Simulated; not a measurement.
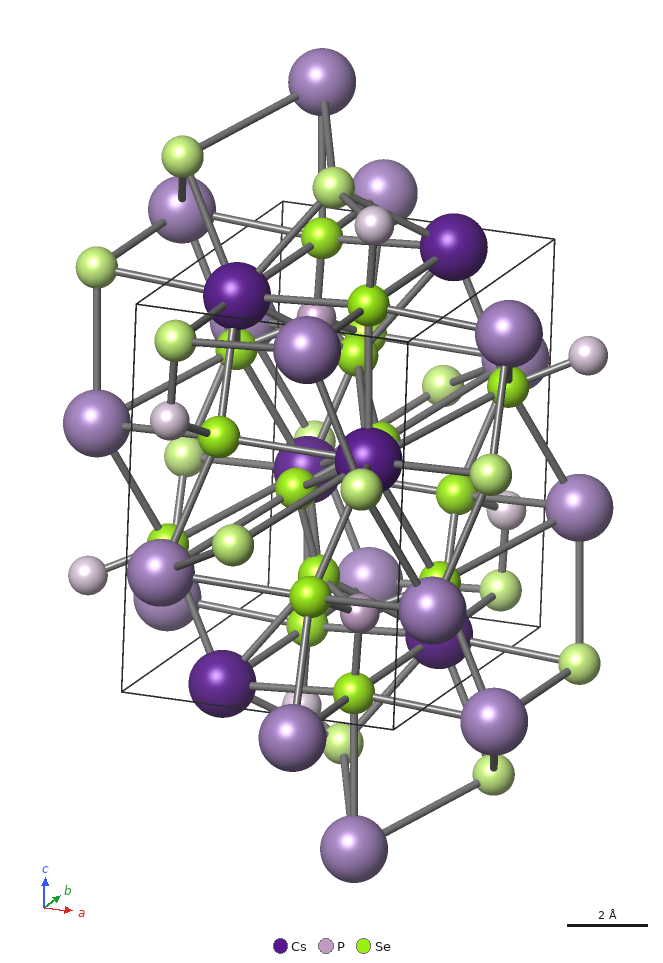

Structure drawing (ball-and-stick), viewed from a general direction. The simulation cell is outlined; an atom on or near a face, edge or corner is repeated at each equivalent position. Every bond is drawn to its end, so some atoms lie outside the box, in fainter colours.

Input used:
```yaml
crystal:
  lattice:
    - [7.5009309097, 0.0020511831, 0.0062130579]
    - [0.6317817649, 7.6007224047, -0.005055763]
    - [0.3951341366, 0.7672404584, 10.2871555182]
  atoms:
    - { symbol: Cs, position: [0.7990360184, 0.1408744151, 0.6356365212] }
    - { symbol: Cs, position: [0.2009639816, 0.8591255849, 0.3643634788] }
    - { symbol: Cs, position: [0.222429559, 0.2787266898, 0.9687872835] }
    - { symbol: Cs, position: [0.777570441, 0.7212733102, 0.0312127165] }
    - { symbol: P, position: [0.247925839, 0.7915375153, 0.779016546] }
    - { symbol: P, position: [0.752074161, 0.2084624847, 0.220983454] }
    - { symbol: Se, position: [0.9791112748, 0.3257668073, 0.2919830346] }
    - { symbol: Se, position: [0.5039673649, 0.5968284667, 0.7585233801] }
    - { symbol: Se, position: [0.3006564185, 0.0409005156, 0.6758982843] }
    - { symbol: Se, position: [0.0208887252, 0.6742331927, 0.7080169654] }
    - { symbol: Se, position: [0.594350411, 0.604892988, 0.5411843207] }
    - { symbol: Se, position: [0.405649589, 0.395107012, 0.4588156793] }
    - { symbol: Se, position: [0.2669797832, 0.7744982879, 0.9911982556] }
    - { symbol: Se, position: [0.6993435815, 0.9590994844, 0.3241017157] }
    - { symbol: Se, position: [0.7330202168, 0.2255017121, 0.0088017444] }
    - { symbol: Se, position: [0.4960326351, 0.4031715333, 0.2414766199] }
kpoints:
  mp_grid: { grid: [4, 4, 4] }
  band_path:
    path:
      - [0.0, 0.0, 0.0]
      - [-0.5, 0.0, 0.0]
      - [0.0, 0.0, -0.5]
      - [0.0, -0.5, 0.0]
      - [-0.5, -0.5, -0.5]
      - [0.0, -0.5, -0.5]
      - [-0.5, -0.5, 0.0]
      - [-0.5, 0.0, -0.5]
    npoints: 1
hamiltonian:
  xc: r2scan
scf:
  occupations: { method: fixed }
  n_extra_bands: 8
output:
  forces: true
  stress: true
  eigenvalues: true
```

Level of theory and settings: unnamed code, DFT, r2SCAN, plane waves, PAW, wavefunction cutoff 500 eV, a 4×4×4 k-point grid, no spin polarisation.

What is the electronic character?

Answer. A semiconductor at this level, with a gap of 1.82 eV, indirect; the smallest direct gap is 1.91 eV.

Which way would the volume go on relaxing?

Answer. The computed pressure is 0.0 GPa, close to zero.

The initial geometry was a structure listed in the Materials Project. Earlier steps of the study may have refined or changed the cell and positions. It was run through an electronic-structure code as a DFT input.

Run time: the r2SCAN single point behind this (16 atoms in its input) took 26 s on one NVIDIA H100 GPU, with 2 threads of AMD EPYC 7R13 (Zen 3). The host was shared, so the time is rough. The program was a development build.
